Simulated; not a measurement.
BaBrF, space group P4/nmm:1 (No. 129), a = 4.541 Å, b = 4.541 Å, c = 7.598 Å, α = 90.00°, β = 90.00°, γ = 90.00°

| site | Wyckoff | x | y | z |
| --- | --- | --- | --- | --- |
| Ba | 2c | 0.0000 | 0.5000 | 0.8094 |
| Br | 2c | 0.5000 | 0.0000 | 0.6484 |
| F | 2a | 0.5000 | 0.5000 | 0.0000 |

Source: coordinates from a relaxation with DFT PBE, scalar-relativistic, plane waves, PAW.

Question: Describe the coordination of Ba.

Answer: BaF4Br5: a slightly distorted capped square antiprism (coordination number 9, S = 0.98; next best tricapped trigonal prism, S = 1.8). Bonds: 4 × Ba–F 2.69 Å, 4 × Ba–Br 3.44 Å and 1 × Ba–Br 3.48 Å. The next neighbour, not counted, lies at 4.12 Å.

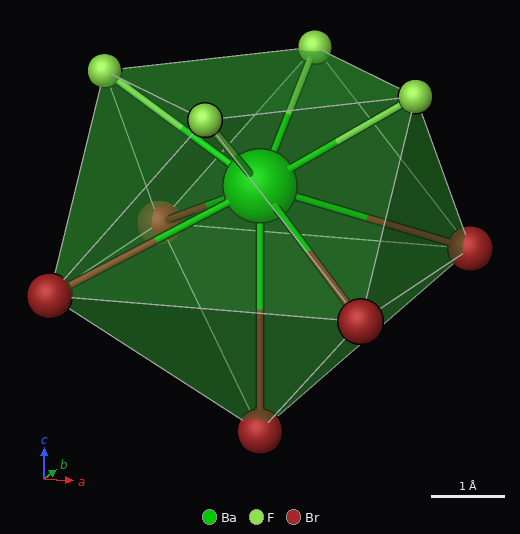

The polyhedron about Ba. The shape measure S (0 to 100) is the computed least-squares distance from an ideal polyhedron; S = 0 means ideal.

The PBE cell relaxation behind this (6 atoms in its input) took 2.1 min (wall time) on one thread of Arm Neoverse N1, with a peak memory of 0.45 GiB. The host was shared with other jobs. The program was a development build.
